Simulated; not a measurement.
Si₁₆N: single-point calculation (part 1 of 2)

The run: single-point calculation of Si₁₆N (slab, 34 atoms in the cell). Method and program: DFT PBE+D3(BJ), scalar-relativistic, plane waves, PAW, PAW set soft_1, no spin polarisation.

The structure derives from a Materials Project entry. Figures and captions count atoms from 1; the log counts them from 0 in places.

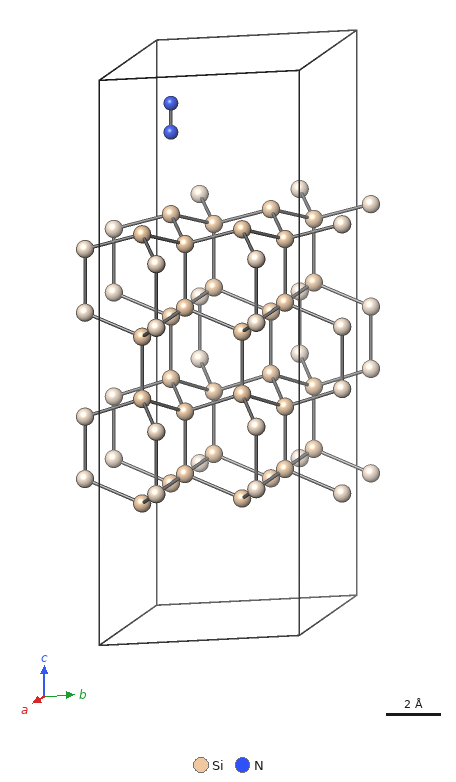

Fig. 1: The input geometry (ball-and-stick view of the cell of the calculation, with the vacuum cut short, seen slightly off an axis; neighbours outside the cell are drawn fainter). An atom can appear more than once, as a periodic image. Near neighbours in the periodic cell (some may lie outside the picture): Si has 3 Si at 2.31 to 2.34 Å; Si has 4 Si at 2.31 to 2.41 Å; N has 1 N at 1.10 Å.

**The input**
```yaml
crystal:
  lattice:
    - [7.6310340353, 0.0, 0.0]
    - [-3.8155170176, 6.6086693317, 0.0]
    - [0.0, 0.0, 28.9874814887]
  atoms:
    - { symbol: Si, position: [0.3333333333, 0.1666666667, 0.1379906013] }
    - { symbol: Si, position: [0.3333333333, 0.6666666667, 0.1379906013] }
    - { symbol: Si, position: [0.8333333333, 0.1666666667, 0.1379906013] }
    - { symbol: Si, position: [0.8333333333, 0.6666666667, 0.1379906013] }
    - { symbol: Si, position: [0.1666666667, 0.3333333333, 0.1654736886] }
    - { symbol: Si, position: [0.1666666667, 0.8333333333, 0.1654736886] }
    - { symbol: Si, position: [0.6666666667, 0.3333333333, 0.1654736886] }
    - { symbol: Si, position: [0.6666666667, 0.8333333333, 0.1654736886] }
    - { symbol: Si, position: [0.1666666667, 0.3333333333, 0.2468813265] }
    - { symbol: Si, position: [0.1666666667, 0.8333333333, 0.2468813265] }
    - { symbol: Si, position: [0.6666666667, 0.3333333333, 0.2468813265] }
    - { symbol: Si, position: [0.6666666667, 0.8333333333, 0.2468813265] }
    - { symbol: Si, position: [0.3333333333, 0.1666666667, 0.2743644139] }
    - { symbol: Si, position: [0.3333333333, 0.6666666667, 0.2743644139] }
    - { symbol: Si, position: [0.8333333333, 0.1666666667, 0.2743644139] }
    - { symbol: Si, position: [0.8333333333, 0.6666666667, 0.2743644139] }
    - { symbol: Si, position: [0.3333333333, 0.1666666667, 0.3556303192] }
    - { symbol: Si, position: [0.3333333333, 0.6666666667, 0.3556303192] }
    - { symbol: Si, position: [0.8333333333, 0.1666666667, 0.3556303192] }
    - { symbol: Si, position: [0.8333333333, 0.6666666667, 0.3556303192] }
    - { symbol: Si, position: [0.1666666667, 0.3333333333, 0.382707011] }
    - { symbol: Si, position: [0.1666666667, 0.8333333333, 0.382707011] }
    - { symbol: Si, position: [0.6666666667, 0.3333333333, 0.382707011] }
    - { symbol: Si, position: [0.6666666667, 0.8333333333, 0.382707011] }
    - { symbol: Si, position: [0.1666666667, 0.3333333333, 0.4657581719] }
    - { symbol: Si, position: [0.1666666667, 0.8333333333, 0.4657581719] }
    - { symbol: Si, position: [0.6666666667, 0.3333333333, 0.4657581719] }
    - { symbol: Si, position: [0.6666666667, 0.8333333333, 0.4657581719] }
    - { symbol: Si, position: [0.3333333333, 0.1666666667, 0.4894347753] }
    - { symbol: Si, position: [0.3333333333, 0.6666666667, 0.4894347753] }
    - { symbol: Si, position: [0.8333333333, 0.1666666667, 0.4894347753] }
    - { symbol: Si, position: [0.8333333333, 0.6666666667, 0.4894347753] }
    - { symbol: "N", position: [0.3333333333, 0.1666666667, 0.5963774913] }
    - { symbol: "N", position: [0.3333333333, 0.1666666667, 0.6343249066] }
basis:
  ecutwfc: 420
kpoints:
  mp_grid: { grid: [6, 6, 1] }
hamiltonian:
  xc: pbe
  pseudopotentials: { kind: paw, paw: { folder: soft_1 } }
  dispersion: d3bj
scf:
  occupations: { method: gaussian, width: 0.05 }
output:
  forces: true
  eigenvalues: true
efield:
  axis: 3
  dipole_correction: true
  ramp_width: 0.04
```

Hardware: 2 threads of AMD EPYC (Zen 5), 32 GiB of memory available, shared host.

Run as:
```bash
dft run input.yaml --threads 2 --pin off --max-ram 6144MiB --backend cpu --events-out ev --progress --plain --runs-dir out
```

**The program's output**
```
Engine: dft, x86_64-unknown-linux-gnu
Pseudopotentials: kind: paw
Pseudopotential: Si, paw, valence charge 4, recommended cutoff 420 eV (normal), [file]
Pseudopotential: N, paw, valence charge 5, recommended cutoff 420 eV (normal), [file]
Functional definition: PBE
  parameter kappa = 0.804
  parameter beta = 0.06672455060314922
  exchange = pbe_x(kappa = kappa, mu = beta*pi^2/3)
  correlation = pbe_c(beta = beta)
Crystal: 34 atoms, lattice volume = 1461.867 Å³
Basis set: ecut = 420 eV, 28543 PW (Γ), exchange–correlation on 108×108×400 points (8 copies of the dense FFT grid, shifted against one another)
Bands: 103, of which v1, the nominal top of the filled ones, is band 69 counted from 1 (68 counted from 0)
Symmetry: 6 space group operations
Space group: P3m1 (ITA 156), of the structure as read, at distance tolerance 1.1e-4 Å
k-points: 7 of 36 (time reversal used)
Non-local potential: Si, projectors of the file, l = 0: 2, l = 1: 2, l = 2: 1
Non-local potential: N, projectors of the file, l = 0: 2, l = 1: 2, l = 2: 1
PAW form: soft (Blöchl's): semilocal exchange-correlation on the pseudo side does not see the compensation charge
PAW one-centre angular grid: Si, 110 points (default); XC on 64 Gauss nodes
PAW one-centre angular grid: N, 110 points (default); XC on 64 Gauss nodes
Initial wavefunctions: pseudopotential atomic-orbital guess
Functional: x = pbe(κ = 0.804, μ = 0.2195149727645171), c = pbe(β = 0.06672455060314922)
SCF iter   1: F=—  HF=-21116.850021 eV  |F-HF|=—  |Δ(HF+E_count)|=         —  Δρ=3.38e-2  dr2=2.30e1  ethr=3.10e-3  p=0.000 e·Å  D=7.78e-8 V/Å  ΔV_dip=-0.00 eV  dr2_dipole=3.15e0  V_vac-E_F(+/−)=6.33/6.33 eV  ⟨swp⟩=8.0  Hψ=4130  notcnv=0  defer=42
efield: sawtooth ramp at fractional position 0.8662 (placed from the atoms, in the widest stretch of the axis that holds none; the zero of the levels goes with the place), width 0.0400; the density the first Hamiltonian is built on has a dipole p = 0.000 e·Å; the dipole correction subtracts the counter field D = 7.78e-8 V/Å, which shifts the + side's vacuum level by -0.00 eV against the − side's; the planar-averaged density in the ramp window peaks in size at 2.4e-7 e/Å³
preconditioner: auto → LDOS  [metal: Δε(μ)=0.026 eV  Ē_g=7.812 eV  σ=0.050 eV  W_gap=0.27  n_scr=148 (ndim 8)  ℏωp=11.3 eV  f_vac=0.465  D(μ)=20.23/eV (n_scr^D=80)  β→1.0]
SCF iter   2: F=—  HF=-21112.758358 eV  |F-HF|=—  |Δ(HF+E_count)|=    4.09e0  Δρ=9.74e-3  dr2=5.23e0  ethr=3.10e-3  p=0.247 e·Å  D=3.06e-2 V/Å  ΔV_dip=-0.89 eV  dr2_dipole=1.01e0  V_vac-E_F(+/−)=4.65/5.54 eV  ⟨swp⟩=3.0  Hψ=1729  notcnv=0  defer=182
SCF iter   3: F=—  HF=-21112.447132 eV  |F-HF|=—  |Δ(HF+E_count)|=   3.11e-1  Δρ=4.37e-3  dr2=1.12e0  ethr=3.10e-3  p=0.119 e·Å  D=1.47e-2 V/Å  ΔV_dip=-0.43 eV  dr2_dipole=7.60e-4  V_vac-E_F(+/−)=4.96/5.39 eV  ⟨swp⟩=2.0  Hψ=1324  notcnv=0  defer=188
SCF iter   4: F=—  HF=-21112.528053 eV  |F-HF|=—  |Δ(HF+E_count)|=   8.09e-2  Δρ=7.82e-3  dr2=1.32e0  ethr=8.11e-4  p=0.040 e·Å  D=4.99e-3 V/Å  ΔV_dip=-0.14 eV  dr2_dipole=3.56e-4  V_vac-E_F(+/−)=5.00/5.14 eV  ⟨swp⟩=2.4  Hψ=1281  notcnv=0  defer=184
SCF iter   5: F=—  HF=-21112.332361 eV  |F-HF|=—  |Δ(HF+E_count)|=   1.96e-1  Δρ=2.23e-3  dr2=2.55e-1  ethr=8.11e-4  p=0.134 e·Å  D=1.66e-2 V/Å  ΔV_dip=-0.48 eV  dr2_dipole=2.30e-2  V_vac-E_F(+/−)=4.59/5.07 eV  ⟨swp⟩=2.6  Hψ=1029  notcnv=0  defer=184
SCF iter   6: F=—  HF=-21112.303615 eV  |F-HF|=—  |Δ(HF+E_count)|=   2.87e-2  Δρ=5.63e-4  dr2=3.37e-2  ethr=1.84e-4  p=0.107 e·Å  D=1.32e-2 V/Å  ΔV_dip=-0.38 eV  dr2_dipole=4.77e-3  V_vac-E_F(+/−)=4.53/4.91 eV  ⟨swp⟩=2.0  Hψ=1060  notcnv=0  defer=188
SCF iter   7: F=—  HF=-21112.301974 eV  |F-HF|=—  |Δ(HF+E_count)|=   1.64e-3  Δρ=2.45e-4  dr2=4.34e-3  ethr=2.44e-5  p=0.100 e·Å  D=1.24e-2 V/Å  ΔV_dip=-0.36 eV  dr2_dipole=2.16e-3  V_vac-E_F(+/−)=4.48/4.83 eV  ⟨swp⟩=2.0  Hψ=884  notcnv=0  defer=188
SCF iter   8: F=—  HF=-21112.302140 eV  |F-HF|=—  |Δ(HF+E_count)|=   1.66e-4  Δρ=9.64e-5  dr2=7.20e-4  ethr=3.14e-6  p=0.097 e·Å  D=1.20e-2 V/Å  ΔV_dip=-0.35 eV  dr2_dipole=1.75e-4  V_vac-E_F(+/−)=4.48/4.82 eV  ⟨swp⟩=2.7  Hψ=900  notcnv=0  defer=187
SCF iter   9: F=—  HF=-21112.302084 eV  |F-HF|=—  |Δ(HF+E_count)|=   5.55e-5  Δρ=3.66e-5  dr2=1.03e-4  ethr=5.21e-7  p=0.094 e·Å  D=1.16e-2 V/Å  ΔV_dip=-0.34 eV  dr2_dipole=7.19e-6  V_vac-E_F(+/−)=4.48/4.82 eV  ⟨swp⟩=2.0  Hψ=886  notcnv=0  defer=187
SCF iter  10: F=—  HF=-21112.302092 eV  |F-HF|=—  |Δ(HF+E_count)|=   7.18e-6  Δρ=1.60e-5  dr2=2.22e-5  ethr=7.46e-8  p=0.092 e·Å  D=1.14e-2 V/Å  ΔV_dip=-0.33 eV  dr2_dipole=3.96e-6  V_vac-E_F(+/−)=4.48/4.81 eV  ⟨swp⟩=2.0  Hψ=755  notcnv=0  defer=187
SCF iter  11: F=—  HF=-21112.301673 eV  |F-HF|=—  |Δ(HF+E_count)|=   4.19e-4  Δρ=6.68e-6  dr2=2.76e-6  ethr=1.61e-8  p=0.092 e·Å  D=1.14e-2 V/Å  ΔV_dip=-0.33 eV  dr2_dipole=1.21e-7  V_vac-E_F(+/−)=4.49/4.82 eV  ⟨swp⟩=2.0  Hψ=1088  notcnv=0  defer=187
SCF iter  12: F=—  HF=-21112.301673 eV  |F-HF|=—  |Δ(HF+E_count)|=   2.46e-7  Δρ=3.07e-6  dr2=4.37e-7  ethr=2.00e-9  p=0.092 e·Å  D=1.13e-2 V/Å  ΔV_dip=-0.33 eV  dr2_dipole=1.43e-8  V_vac-E_F(+/−)=4.49/4.82 eV  ⟨swp⟩=2.0  Hψ=969  notcnv=0  defer=187
SCF iter  13: F=-21112.301673 eV  HF=-21112.301673 eV  |F-HF|=3.12e-8  |Δ(HF+E_count)|=   6.01e-8  Δρ=1.01e-6  dr2=5.06e-8  ethr=7.25e-11  p=0.092 e·Å  D=1.13e-2 V/Å  ΔV_dip=-0.33 eV  dr2_dipole=1.36e-8  V_vac-E_F(+/−)=4.49/4.82 eV  ⟨swp⟩=24.4  Hψ=5980  notcnv=0
SCF 1 converged in 13 iterations: F = -21112.301673 eV  dr2 = 5.06e-8
  greatest PAW one-centre occupation: 0.860 electrons in one spin orbital (limit 2), on the N atom at site 33 (counted from 0), in its partial waves of l = 0
```

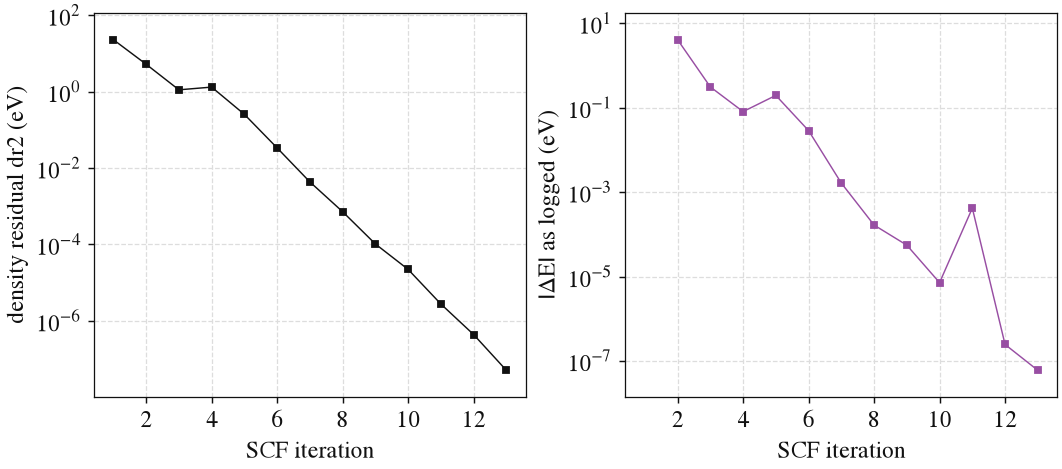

Fig. 2: Convergence of the self-consistent field: density residual dr2 and size of the energy change against the SCF iteration. The residual falls almost steadily, with no more than small rises.

```
SCF converged after 13 iterations
Free energy (F): -21112.301673 eV
Harris-Foulkes:  -21112.301673 eV  (|F-HF|=3.12e-8)
Internal energy: -21112.269205 eV  (E = F + TS)
E sigma→0 (E₀):  -21112.285439 eV
Entropy (-TS):   -0.032468 eV (-0.955 meV/atom)
Fermi energy:    0.256073 eV
Dipole field:    D = 0.011290 V/Å  (p = 0.091206 e·Å, saw-weighted, corrected)
Work function:   Φ+ = 4.4879 eV   Φ− = 4.8151 eV
Levels:          The Fermi level and band energies are counted from a zero that moves with the ramp; work functions are not
--- Per-component energies (eV) ---
  E_band       = -697.158705
  E_kinetic    = 1535.169843
  E_local      = -45346.481788  (includes V_loc(G=0)·N_el)
  E_nonlocal   = 806.587065
  E_hartree    = 22026.549271
  E_xc         = -1911.628524
  E_vxc        = -1658.652178  (∫ρ·V_xc dr)
  E_paw        = -16623.716357  (= ΣΔE_a)
  E_vpaw       = -89.135933  (= ΣTr[D̂ρ^β])
  E_aug_tail   = 0.002898  (compensation charges beyond the density's cutoff)
  E_efield     = 0.000515  (sawtooth field / dipole correction)
  E_vefield    = 2.240910  (∫n·V_field dr)
  E_ewald      = 18410.456570
  E_disp       = -9.208699  (pairwise vdW)
  E_smearing   = -0.032468  (= −TS)
  E_closure    = 0.000000  (closes the sum)
  Σ components = -21112.301673   (vs F -21112.301673, Δ=0.00e0)
```

Run time: the PBE+D3(BJ) single point behind this (34 atoms in its input) took 22 s of wall time on 2 threads of AMD EPYC 9R45 (Zen 5). The machine was shared with other jobs. The program was a development build.
